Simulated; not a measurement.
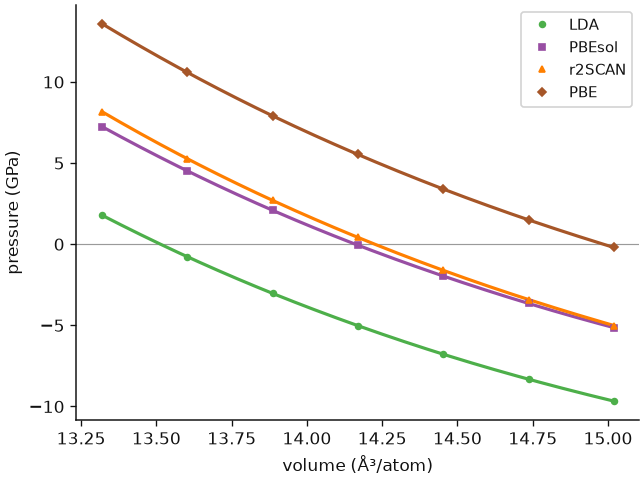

The plot gives the computed pressure against volume, with one curve for each functional, for HgF₂ (space group Fm-3m).

Calculation: plane-wave DFT, no spin polarisation; energies at scaled volumes of the given cell, shape and fractions fixed, counted from the fit's minimum, third-order Birch-Murnaghan fit. All runs: no spin polarisation.

| setting | value |
| --- | --- |
| k mesh | 8×8×8 |
| occupations | Fermi–Dirac |
| smearing width | 0.05 eV |
| potentials | built-in PAW |

Settings that differ: LDA: density cutoff 1680 eV, wave cutoff 420 eV; PBEsol: density cutoff 1680 eV, wave cutoff 420 eV; r2SCAN: density cutoff 2000 eV, wave cutoff 500 eV; PBE: density cutoff 1680 eV, wave cutoff 420 eV.

The numbers behind the figure:

LDA:
```csv
volume (Å³/atom),pressure (GPa)
13.32,1.79
13.60,-0.77
13.89,-3.03
14.17,-5.02
14.45,-6.78
14.74,-8.32
15.02,-9.67
```

PBEsol:
```csv
volume (Å³/atom),pressure (GPa)
13.32,7.25
13.60,4.52
13.89,2.09
14.17,-0.06
14.45,-1.96
14.74,-3.65
15.02,-5.14
```

r2SCAN:
```csv
volume (Å³/atom),pressure (GPa)
13.32,8.17
13.60,5.27
13.89,2.70
14.17,0.42
14.45,-1.61
14.74,-3.41
15.02,-5.01
```

PBE:
```csv
volume (Å³/atom),pressure (GPa)
13.32,13.59
13.60,10.59
13.89,7.91
14.17,5.53
14.45,3.40
14.74,1.50
15.02,-0.20
```

Limits of the calculation: the fit and the printed pressures may not fully agree, or the minimum may lie near the end of the range (PBE); spin-orbit coupling left out, heavy elements.

Cost: 32 timed runs behind this (inputs of 3 atoms) took 1.4 to 13 s of wall time each (median 1.5 s), on 2 threads of Arm Neoverse N1 or Intel Xeon Platinum 8488C (Sapphire Rapids). Of these: LDA single point (7 runs), 1.4 to 1.9 s each; r2SCAN single point (7 runs), 1.5 to 1.7 s each; PBE equation of state, 10 s; PBEsol equation of state, 13 s. The times give a sense of scale, and aren't a controlled comparison. The hosts were shared, so the times are rough. The program was a development build.
